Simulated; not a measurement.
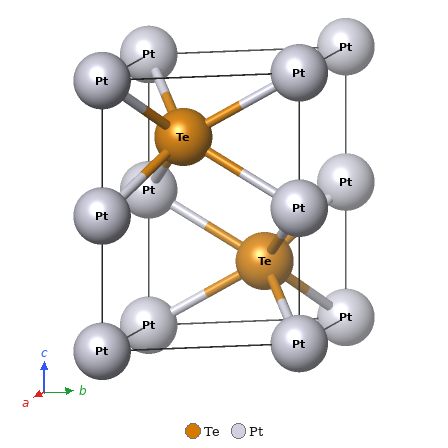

System: TePt, space group P6_3/mmc (No. 194). The picture shows the cell.

Structure:
```xyz
4
Lattice="4.1110 0.0000 0.0000 -2.0555 3.5602 0.0000 0.0000 0.0000 5.4460" Properties=species:S:1:pos:R:3 pbc="T T T"
Te    0.0000    2.3735    1.3615
Te    2.0555    1.1867    4.0845
Pt    0.0000    0.0000    0.0000
Pt    0.0000    0.0000    2.7230
```

How it was computed, with an electronic-structure code: all atoms of one element of a crystal moved along a line, all else fixed, by plane-wave density functional theory with PAW datasets, free energies less that of the undisturbed cell; scalar-relativistic. Level: r2SCAN, no spin polarisation.

wave cutoff 500 eV; k mesh 12×12×10; occupations Gaussian; smearing width 0.15 eV; k shift (0, 0, 0) (mesh steps); start as given; moved element Pt; direction (0, 0, 1) (Cartesian unit vector).

The points at displacement −0.375, −0.125, 0.25 and 0.5 follow from computed ones by symmetry.

Describe the result: the energy change and force along the direction (sum over moved atoms) against displacement. The displacement takes the values −0.5000, −0.3750, −0.2500, −0.1250, 0.0000, 0.0625, 0.1250, 0.1875, 0.2500, 0.3125, 0.3750, 0.4375, 0.5000 Å.

The energy rises on both sides of the starting structure, which is therefore the lowest of these points. The energy change is 0.8511 eV/cell at displacement −0.5000 Å and 0.8511 eV/cell at 0.5000 Å; the lowest computed point is at displacement 0.0000 Å (0.0000 eV/cell), in a single well. The force along the direction (sum over moved atoms) falls from 3.03 eV/Å at displacement −0.5000 Å to −3.03 eV/Å at 0.5000 Å, and changes sign near 0.00 Å. The harmonic force constant k (E = k x²/2 near the start) is 7.59 eV/Å².

| displacement (Å) | energy change (eV/cell) | force along the direction (sum over moved atoms) (eV/Å) |
| --- | --- | --- |
| −0.5000 | 0.8511 | 3.03 |
| −0.3750 | 0.5031 | 2.51 |
| −0.2500 | 0.2314 | 1.80 |
| −0.1250 | 0.0590 | 0.94 |
| 0.0000 | 0.0000 | 0.00 |
| 0.0625 | 0.0148 | −0.47 |
| 0.1250 | 0.0590 | −0.94 |
| 0.1875 | 0.1317 | −1.38 |
| 0.2500 | 0.2314 | −1.80 |
| 0.3125 | 0.3561 | −2.18 |
| 0.3750 | 0.5031 | −2.51 |
| 0.4375 | 0.6689 | −2.79 |
| 0.5000 | 0.8511 | −3.03 |

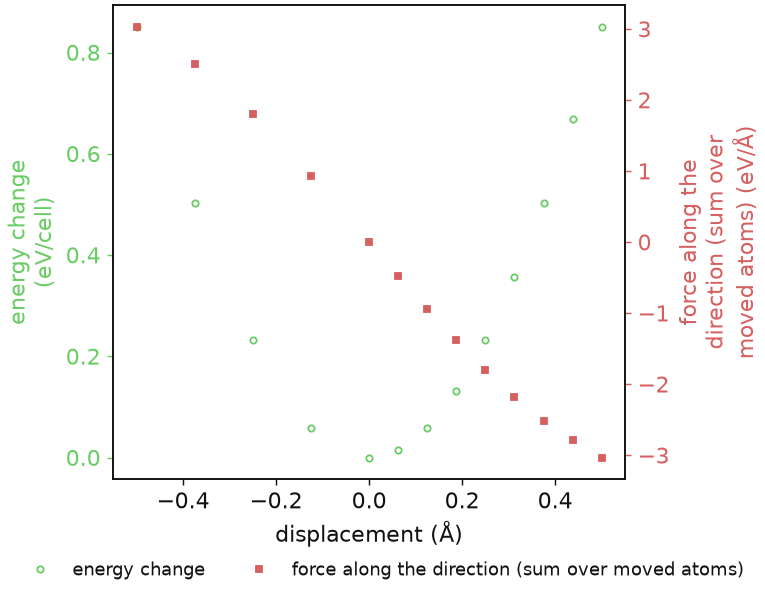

Note: reference crystal is not relaxed.

Time and hardware: 9 of the runs behind this (r2SCAN single point; inputs of 4 atoms) took 45 s to 1.8 min of wall time each (median 74 s), on one thread of Arm Neoverse V1. Launch command: `dft run input.yaml --threads 1 --pin off --max-ram 2560MiB --backend cpu --events-out ev --progress --plain --runs-dir out`. The hosts were shared, and the program was a development build.
